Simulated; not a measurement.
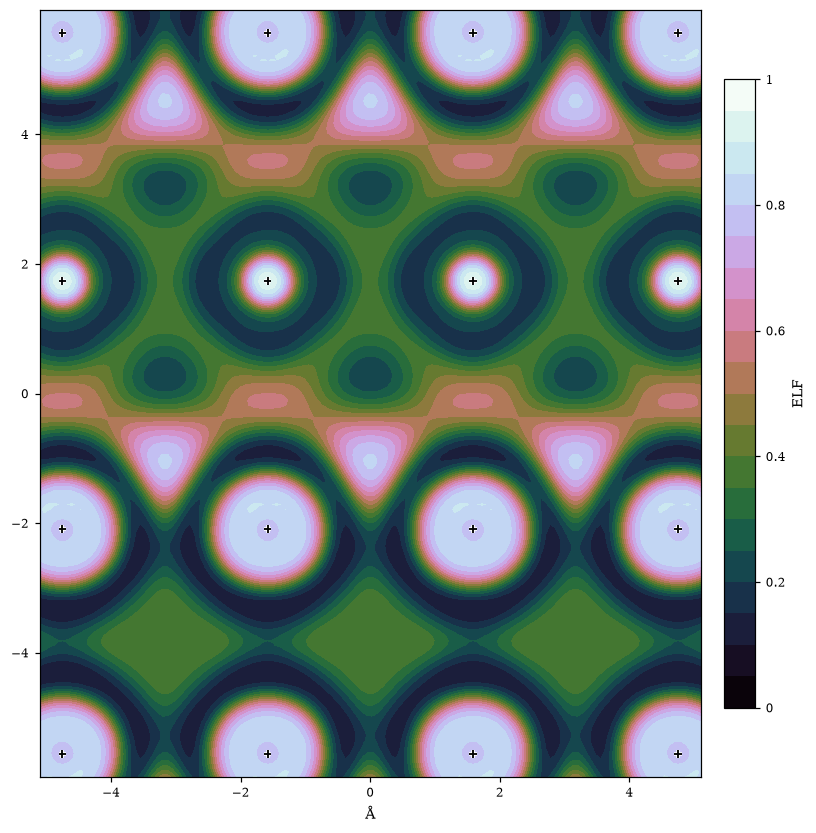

The electron localisation function on a plane through atoms (crosses mark nuclei in the plane).

These are results of DFT PBEsol, scalar-relativistic, plane waves, PAW, not measurements.

Candidates:
A. MgO, a = 3.02 Å, b = 3.02 Å, c = 4.01 Å, α = 90.00°, β = 90.00°, γ = 90.00°. Space group I4/mmm; changed on purpose from its base cell (strain -0.0600 x Voigt [1, 0, 0, 0, 0, 0], atoms carried along); computed pressure about 5 GPa in this cell.
B. Hf2Cu, a = 3.17 Å, b = 3.17 Å, c = 11.13 Å, α = 90.00°, β = 90.00°, γ = 90.00°. Space group I4/mmm; changed on purpose from its base cell (volume × 1.03, shape and atoms relaxed); computed pressure about −4 GPa in this cell; computed without spin polarisation.
C. VIr3, a = 3.79 Å, b = 3.79 Å, c = 3.79 Å, α = 90.00°, β = 90.00°, γ = 90.00°. Space group Pm-3m; computed without spin polarisation.

Which candidate gave the map?

Answer. Candidate B: Hf2Cu on the (010) plane of the conventional cell, which holds Hf and Cu. Cu–Cu (3.17 Å): the ELF is about 0.35 at the midpoint. Hf–Hf (3.17 Å): the ELF is about 0.25 at the midpoint: no localised pair shows between them.

Wall time of the runs: PBEsol single point (2 atoms), 1.7 s on one thread of Arm Neoverse V2; PBEsol cell relaxation (4 atoms), 54 s on one thread of Arm Neoverse V1; PBEsol fixed-volume relaxation (3 atoms), 5.3 min on one thread of Arm Neoverse V1. The times give a sense of scale, and aren't a controlled comparison. The hosts were shared, and the program was a development build.
